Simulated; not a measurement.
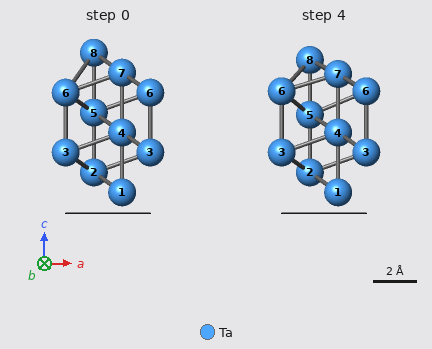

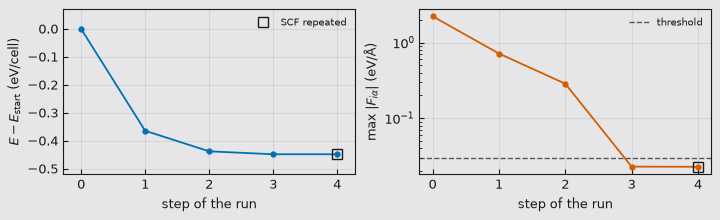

First and last geometry of a constrained relaxation of a slab of composition Ta (cut from the Im-3m phase), with the history of the run. The picture is a ball-and-stick view of the 1 × 2 repeat of the cell, outlined in the plane, without the vacuum, seen along the b axis.

Case: clean slab, lower half held. The slab is the (1 1 1) face of Ta. 4 atoms are held fixed.

Method: DFT PBEsol, scalar-relativistic, plane waves, PAW.

The input:
```yaml
crystal:
  lattice:
    - [4.6393552032, 0.0, 0.0]
    - [-2.3196776016, 4.0177994632, 0.0]
    - [0.0, 0.0, 23.629030907]
  atoms:
    - { symbol: Ta, position: [0.6666666667, 0.3333333333, 0.359726983] }
    - { symbol: Ta, position: [0.3333333333, 0.6666666667, 0.3998049879] }
    - { symbol: Ta, position: [0.0, 0.0, 0.4398829927] }
    - { symbol: Ta, position: [0.6666666667, 0.3333333333, 0.4799609976] }
    - { symbol: Ta, position: [0.3333333333, 0.6666666667, 0.5200390024] }
    - { symbol: Ta, position: [0.0, 0.0, 0.5601170073] }
    - { symbol: Ta, position: [0.6666666667, 0.3333333333, 0.6001950121] }
    - { symbol: Ta, position: [0.3333333333, 0.6666666667, 0.640273017] }
basis:
  ecutwfc: 420
kpoints:
  mp_grid: { grid: [6, 6, 1] }
hamiltonian:
  xc: pbesol
scf:
  occupations: { method: gaussian, width: 0.1 }
output:
  forces: true
  eigenvalues: true
relax:
  adjacent_minimum: "off"
  f_tol: 0.03
  max_steps: 70
  constraints: [{ sites: [0, 1, 2, 3] }]
efield:
  axis: 3
  dipole_correction: true
  ramp_width: 0.04
```

Launched with:
```bash
dft run input.yaml --threads 2 --pin off --max-ram 5120MiB --backend cpu --events-out ev --progress --plain --runs-dir out
```

Q: Read the history and describe the run.

A: It converged. Over 3 accepted moves (4 points after the start) the energy falls by 0.448 eV per cell of the calculation. The largest force component left free by the constraints goes from 2.2 to 0.023 eV/Å. 1 step only repeated the SCF at the same geometry. The largest move is that of Ta8, 0.34 Å along the normal (−c). The lattice vectors keep their values. Some distances before and after: Ta5–Ta8 2.841 → 2.601 Å, Ta6–Ta8 3.281 → 3.064 Å, Ta2–Ta5 2.841 → 2.738 Å, Ta7–Ta8 2.841 → 2.760 Å. The run took 19 s on 2 threads of Intel(R) Xeon(R) 6975P-C (Granite Rapids), on a shared host, peak memory 0.74 GiB.
